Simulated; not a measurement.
Run report: La₃Ni₂Sn₇, single-point calculation (part 1 of 2)

The run: single-point calculation of La₃Ni₂Sn₇ (12 atoms in the cell). Method and program: DFT PBE, scalar-relativistic, plane waves, PAW, spin-polarised.

The structure derives from a Materials Project entry.

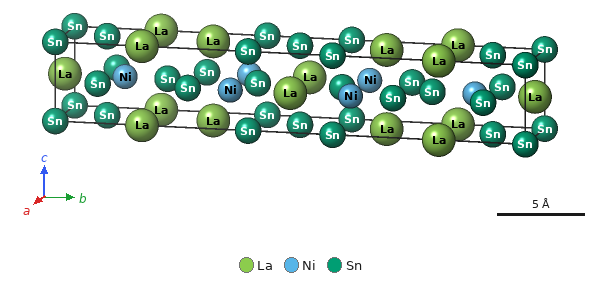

The input geometry (spheres-only view of the cell 2 times as large as that of the calculation, set on its symmetry axes, seen slightly off an axis). An atom can appear more than once, as a periodic image.

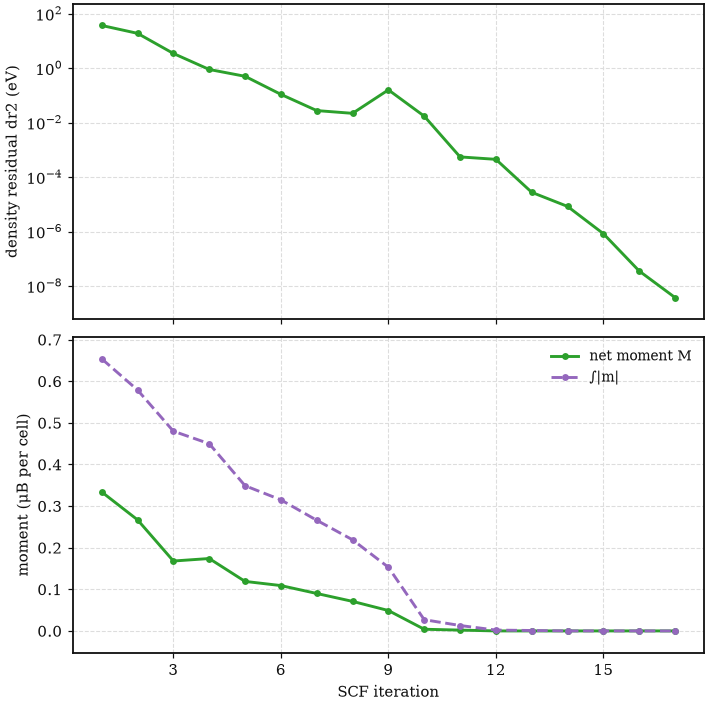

Convergence of the self-consistent field: density residual dr2 and magnetic moment against the SCF iteration. The residual comes down, with one marked jump up, by a factor of about 7, at step 9. The net moment goes from 0.3 to 0.0 μB per cell, and ∫|m| falls to zero.

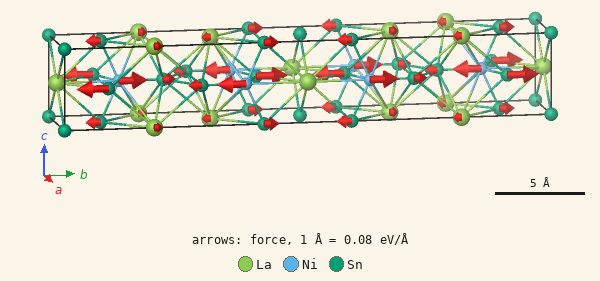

Forces on the atoms as red arrows (ball-and-stick view of the cell 2 times as large as that of the calculation, set on its symmetry axes, seen slightly off an axis). The largest act on Sn6, Sn7 (0.15 eV/Å); Ni4, Ni5 (0.13 eV/Å); Sn11, Sn12 (0.07 eV/Å); Sn8, Sn9 (0.06 eV/Å). Atoms are counted from 1 in the order of the input and aren't labelled in the picture. The geometry is not a stationary point of this energy.

These pictures come from the run below.

The input
```yaml
crystal:
  lattice:
    - [2.31915306, -13.93152031, 0.0]
    - [2.31915306, 13.93152031, 0.0]
    - [0.0, 0.0, 4.64843336]
  atoms:
    - { symbol: La, position: [0.18438967, 0.81561033, 0.0] }
    - { symbol: La, position: [0.81561033, 0.18438967, 0.0] }
    - { symbol: La, position: [0.5, 0.5, 0.5] }
    - { symbol: Ni, position: [0.37216371, 0.62783629, 0.5], spin: 0.8 }
    - { symbol: Ni, position: [0.62783629, 0.37216371, 0.5], spin: 0.8 }
    - { symbol: Sn, position: [0.08996862, 0.91003138, 0.5] }
    - { symbol: Sn, position: [0.91003138, 0.08996862, 0.5] }
    - { symbol: Sn, position: [0.281695725, 0.718304275, 0.5] }
    - { symbol: Sn, position: [0.718304275, 0.281695725, 0.5] }
    - { symbol: Sn, position: [0.0, 0.0, 0.0] }
    - { symbol: Sn, position: [0.589799, 0.410201, 0.0] }
    - { symbol: Sn, position: [0.410201, 0.589799, 0.0] }
basis:
  ecutwfc: 420
kpoints:
  mp_grid: { grid: [4, 4, 4] }
hamiltonian:
  xc: pbe
scf:
  occupations: { method: gaussian, width: 0.1 }
  lower_state_search: "off"
output:
  forces: true
  stress: true
  eigenvalues: true
  populations: true
magnetization:
  spin_polarized: true
```

Command:
```bash
dft run input.yaml --threads 8 --pin off --max-ram 14336MiB --backend cpu --events-out ev --progress --plain --runs-dir out
```

Output
```
basis.fft_grid_basis auto: the FFT boxes are laid along the combinations [[1, 1, 0], [0, 1, 0], [0, 0, 1]] of the cell's own vectors, 4.638, 14.123 and 4.648 Å long. The dense box has 32×96×32 points. Along the cell's own vectors, as sized, it would have 96×96×32, 3.00 times as many. Of the 8 symmetry operations that the crystal satisfies within crystal.symmetry.tolerance (time reversal apart; of a slab, those that keep its plane) the dense box along the cell's own vectors carries 8, and the one as laid loses 4 of those. basis.fft_grid_basis: typed keeps the cell's own vectors: state it where this run's energies or levels are differenced outside the engine with another run's, or held beside a run that keeps those vectors.
La: projections on atomic orbitals take those of the free atom [Kr 4d10] 4f0 5s2 5p6 5d1 6s2, of charge +0.00 (hamiltonian.pseudopotentials.projection_atoms); the dataset's partial waves leave at most 1.9e-5 of an orbital's norm unspanned inside its sphere
Engine: dft, aarch64-unknown-linux-gnu
Pseudopotentials: kind: paw
Pseudopotential: La, paw, valence charge 11, recommended cutoff 420 eV (normal), La.paw
Pseudopotential: Ni, paw, valence charge 18, recommended cutoff 420 eV (normal), Ni.paw
Pseudopotential: Sn, paw, valence charge 14, recommended cutoff 420 eV (normal), Sn.paw
Functional definition: PBE
  parameter kappa = 0.804
  parameter beta = 0.06672455060314922
  exchange = pbe_x(kappa = kappa, mu = beta*pi^2/3)
  correlation = pbe_c(beta = beta)
Crystal: 12 atoms, lattice volume = 300.376 Å³
Basis set: ecut = 420 eV, 5867 PW (Γ), FFT grids on a1+a2, a2, a3, exchange–correlation on 64×192×64 points (8 copies of the dense FFT grid, shifted against one another)
Bands: 102, of which v1, the nominal top of the filled ones, is band 84 counted from 1 (83 counted from 0)
Symmetry: 8 space group operations
Space group: Cmmm (ITA 65), of the structure as read, at distance tolerance 6.7e-5 Å
Magnetic group: BNS 65.481 (UNI 579), of the structure as read, at distance tolerance 6.7e-5 Å
k-points: 21 of 64
Non-local potential: La, projectors of the file, l = 0: 3, l = 1: 2, l = 2: 2, l = 3: 3
Non-local potential: Ni, projectors of the file, l = 0: 3, l = 1: 2, l = 2: 3, l = 3: 1
Non-local potential: Sn, projectors of the file, l = 0: 2, l = 1: 2, l = 2: 2, l = 3: 2
PAW form: soft (Blöchl's): semilocal exchange-correlation on the pseudo side does not see the compensation charge
PAW one-centre angular grid: La, 590 points (default); XC on 64 Gauss nodes
PAW one-centre angular grid: Ni, 590 points (default); XC on 64 Gauss nodes
PAW one-centre angular grid: Sn, 590 points (default); XC on 64 Gauss nodes
Initial density: superposition of atomic densities (chi_scale 0.1, normalization cell, long waves kept (reshape's long-wave potential 0.43 eV rms))
Starting moments: Σ|m| = 1.6 μB on 2 of 12 sites
Initial wavefunctions: pseudopotential atomic-orbital guess
Functional: x = pbe(κ = 0.804, μ = 0.2195149727645171), c = pbe(β = 0.06672455060314922)
```

Cost: the PBE single point behind this (12 atoms in its input) took 40 s (wall time) on 8 threads of Arm Neoverse V1, with a peak memory of 2.3 GiB. The host was shared, and the program was a development build.
